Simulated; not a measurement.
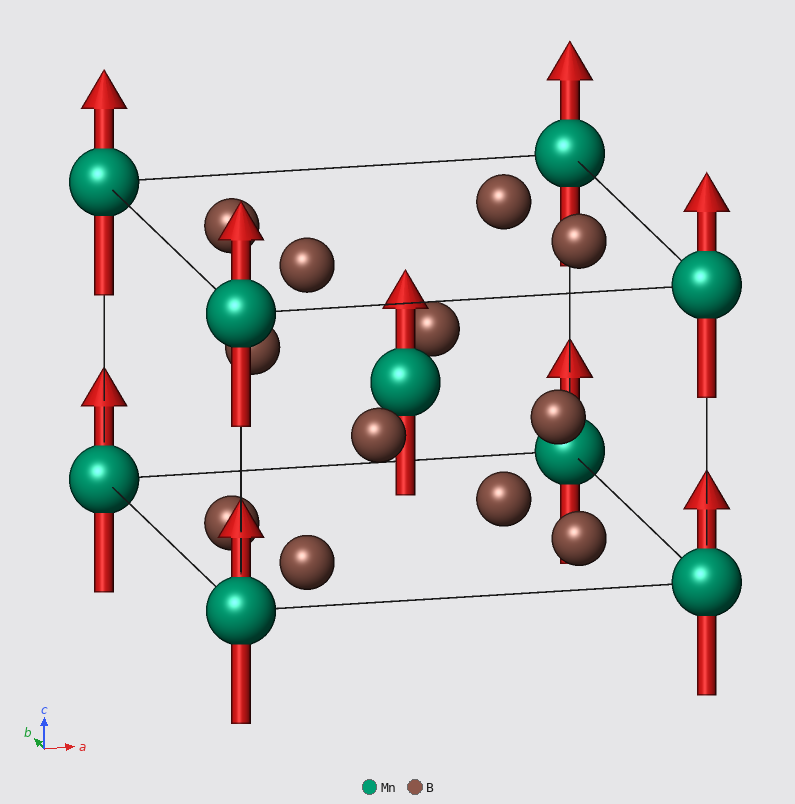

Spheres-only drawing of the structure, looking slightly off an axis. The wireframe shows the simulation cell. Arrows are the site magnetic moments above 0.25 μB (those induced on non-metal atoms are left out); longer means larger, and red and blue are up and down (without spin-orbit coupling the axis itself is arbitrary).

This is the state reached for MnB$_{4}$. Computational set-up: unnamed code, DFT PBE, scalar-relativistic, plane waves, PAW, a kinetic-energy cutoff of 420 eV, an 8×8×12 k-point grid, Gaussian smearing of 0.1 eV, collinear spins.

Name the magnetic order and give the moments.

Answer. Ferromagnetic (within this cell). Site moments: 2 Mn +0.5 μB. The net spin moment of the whole cell is 1.2 μB.

It goes back to a structure listed in the Materials Project. Relaxation method: DFT PBE, scalar-relativistic, plane waves, PAW.

Timing: a run of the PBE cell relaxation behind this (10 atoms in its input) needed 12 min on one thread of Arm Neoverse V2, with a peak memory of 0.89 GiB. The host was shared, so the time is rough. The program was a development build.
